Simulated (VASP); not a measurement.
```
Ti Al N
1.0
     2.99411    0.00000    0.00000
    -1.49705    2.59297    0.00000
     0.00000    0.00000   13.63712
Ti Al N
4 2 2
Direct
  0.33333 0.66667 0.08525
  0.66667 0.33333 0.58525
  0.66667 0.33333 0.91475
  0.33333 0.66667 0.41475
  0.33333 0.66667 0.75000
  0.66667 0.33333 0.25000
  0.00000 0.00000 0.00000
  0.00000 0.00000 0.50000
```

Space group P6₃/mmc; a cell that goes back to a database of computed crystals (as listed there, or changed since), not necessarily the ambient phase.

Theory: Kohn-Sham DFT of a periodic cell, PBE, VASP PAW PBE potentials, recommended in VASP 6.6.1.

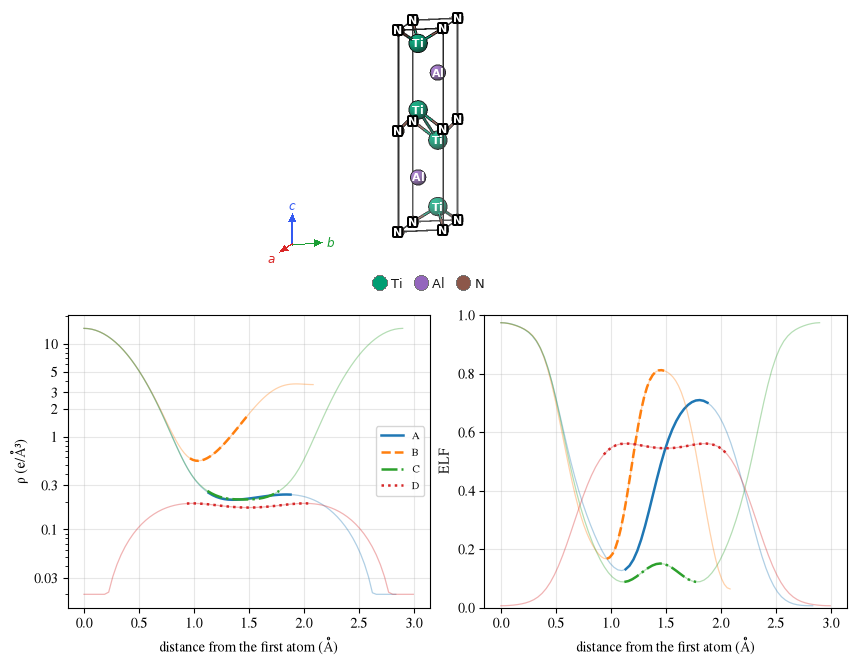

Ti2AlN. Valence charge density (pseudo) and electron localisation function along straight lines between neighbouring atoms. Thin, pale parts lie inside the atomic spheres. The structure is drawn too.

Core electrons are frozen (PAW), and the valence fields are smoothed inside the atomic spheres.

**Which curve belongs to which contact (Al–Al, Ti–Al, Ti–N and Ti–Ti)? The first atom named is at distance zero.**

Curve A: Ti–Al (2.83 Å): ρ at the midpoint is about 0.21 e/Å³; the ELF is about 0.45 at the midpoint. Curve B: Ti–N (2.08 Å): ρ at the midpoint is about 0.55 e/Å³; the ELF peaks at about 0.80 in the valence shell of N, 0.6 Å from its nucleus, and is about 0.20 at the midpoint (no localised pair shows between them). Curve C: Ti–Ti (2.90 Å): ρ is about 0.21 e/Å³ halfway; the ELF is about 0.15 at the midpoint (no localised pair shows between them). Curve D: Al–Al (2.99 Å): the density is about 0.17 e/Å³ at the midpoint; the ELF is about 0.55 at the midpoint.

The PBE single point behind this (8 atoms in its input) took 31 min of wall time on one MPI rank of Intel Xeon Platinum 8259CL (Skylake/Cascade Lake). Launch command: `mpirun -np 1 vasp_std > vasp.out`. The host was shared with other jobs.
